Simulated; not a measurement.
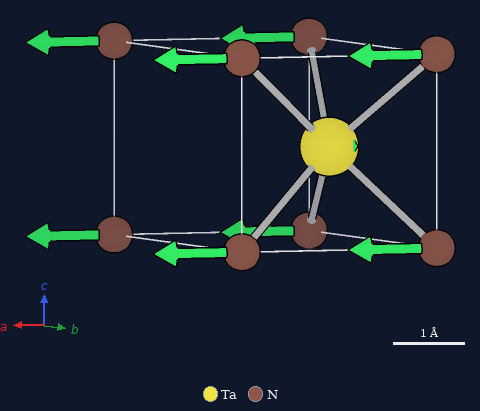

Normal modes of solid TaN relaxed at 35 GPa, space group P-6m2 (No. 187), at the zone centre. The optical levels lie at 613 (×2), 668 cm⁻¹. One mode is drawn. Displacements are drawn as green arrows; their common scale and sign are arbitrary. A ball-and-stick model of the cell of the calculation, seen from a free direction.

The calculation used DFT LDA, scalar-relativistic, plane waves, PAW. (plane-wave cutoff 420 eV; k-point mesh 18 × 18 × 14; occupations fermi dirac; smearing width 0.15 eV; target pressure 35 GPa; no spin polarisation)

The frequencies depend somewhat on the k-mesh and the smearing.

Which of these frequencies is the drawn mode's?

The level at 613 cm⁻¹. This is the E′ mode (doubly degenerate; one member of the set is drawn), the lowest optical level, infrared- and Raman-active by symmetry. The N sublattice moves against the Ta sublattice, along a; the kinetic energy is shared as N 93 %, Ta 7 %. The crystal is a metal, so free carriers screen the infrared response.

Run time: the LDA phonon run behind this took 2.8 min of wall time on one thread of AMD EPYC (Zen 3), with a peak memory of 0.84 GiB. Command: `dft run input.yaml --threads 1 --pin off --max-ram 3072MiB --backend cpu --events-out ev --progress --plain --runs-dir out`. The host was shared, and the program was a development build.
